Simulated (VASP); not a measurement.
```cif
data_structure
_symmetry_space_group_name_H-M 'P 1'
_symmetry_Int_Tables_number 1
_cell_length_a 3.3499
_cell_length_b 3.3499
_cell_length_c 11.1960
_cell_angle_alpha 90.000
_cell_angle_beta 90.000
_cell_angle_gamma 120.000
_cell_volume 108.81
loop_
_atom_site_label
_atom_site_type_symbol
_atom_site_fract_x
_atom_site_fract_y
_atom_site_fract_z
_atom_site_occupancy
O1 O 0.00000 0.00000 0.05461 1
O2 O 0.66667 0.33333 0.38795 1
O3 O 0.33333 0.66667 0.72128 1
O4 O 0.66667 0.33333 0.27872 1
O5 O 0.33333 0.66667 0.61205 1
O6 O 0.00000 0.00000 0.94539 1
```

Space group R-3m; a cell that goes back to a database of computed crystals (as listed there, or changed since), not necessarily the ambient phase; not relaxed (largest force 0.3 eV/Å); computed pressure about −4 GPa in this cell.

All numbers below come from Kohn-Sham DFT of a periodic cell, PBE, VASP PAW PBE potentials, gw, light in VASP 6.6.1.

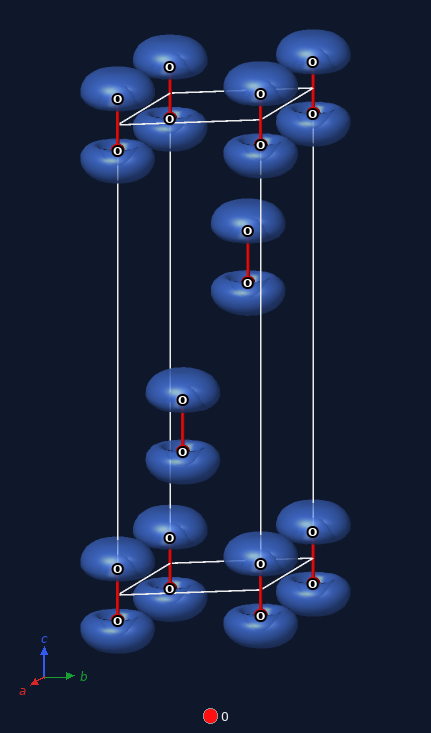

O. Isosurface of the electron localisation function at 0.8 (blue), seen slightly off an axis. Core shells and regions of very low density are left out. Sticks mark near contacts.

Core electrons are frozen (PAW), and the valence fields are smoothed inside the atomic spheres.

Q: Describe the localisation domains.

A: The ELF exceeds this value in six lobes on O, pointing away from the bonds (lone pairs, which may merge into one lobe), counted in one cell of 6 atoms. Regions shared between cells count once. Profiles from the grid: O–O (1.22 Å): the ELF peaks at about 0.80 between the atoms (inside overlapping PAW spheres, so only a guide) (a covalent bond).

Time and hardware: the PBE single point behind this (2 atoms in its input) took 7.5 s (wall time) on one MPI rank of AMD EPYC 9R14 (Zen 4). Launch command: `mpirun -np 1 vasp_std > vasp.out`. The host was shared with other jobs.
